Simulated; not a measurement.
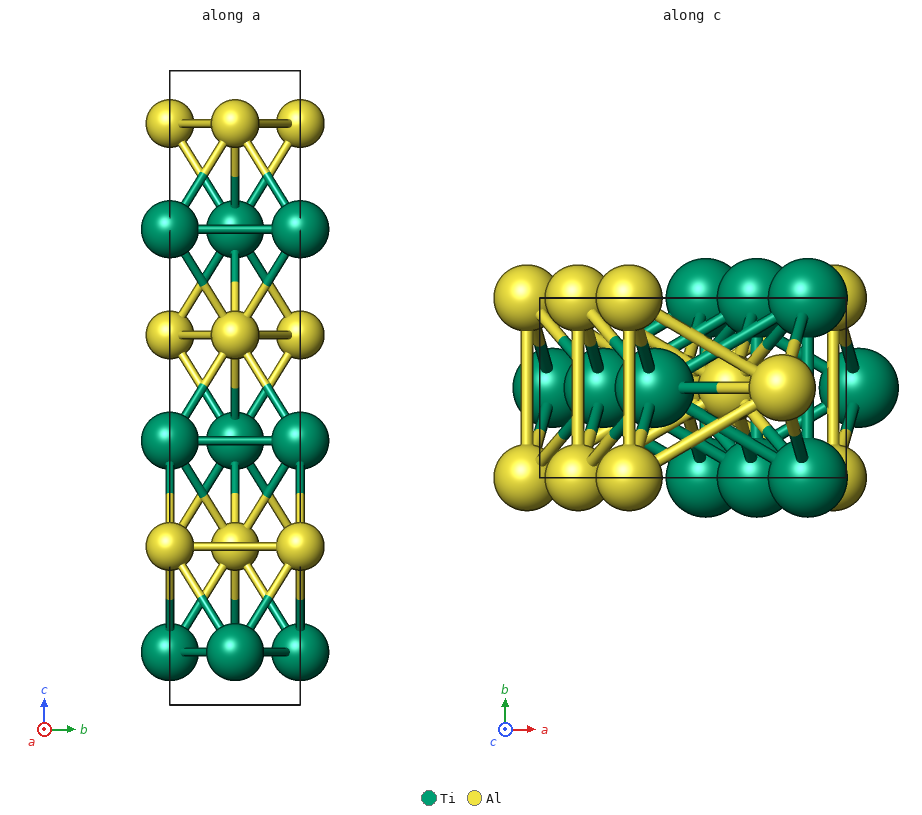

A ball-and-stick rendering, viewed along the a axis and along the c axis. The parallelepiped is the conventional unit cell.

TiAl, space group Cm (No. 8), a = 4.93 Å, b = 2.85 Å, c = 14.08 Å, α = 90.00°, β = 100.09°, γ = 90.00°.

The calculation used DFT PBEsol, scalar-relativistic, plane waves, PAW, with 420 eV cutoff, k-points about 0.11 Å⁻¹ apart, Gaussian smearing of 0.15 eV, no spin polarisation.

Is it conducting or gapped at this level?

Answer. No gap: in this calculation bands cross the Fermi level.

How far is the cell from zero pressure?

Answer. The computed pressure is 1.1 GPa (compressed: it would expand). The stress isn't hydrostatic: its largest component is 4.4 GPa in size.

Origin of the cell: a structure listed in the Materials Project. The cell was then strained or its atoms displaced on purpose. The program was used for an electronic-structure calculation on it.

At this level of theory the cell isn't at rest (force components up to 1.3 eV/Å), so its distances can differ from those at equilibrium, the more so the softer the solid.

Time and hardware: the PBEsol single point behind this (6 atoms in its input) took 2.4 min of wall time on 2 threads of Arm Neoverse N1, with a peak memory of 1.7 GiB. Command: `dft run input.yaml --threads 2 --pin off --max-ram 5120MiB --backend cpu --events-out ev --progress --plain --runs-dir out`. The host was shared, so the time is rough. The program was a development build.
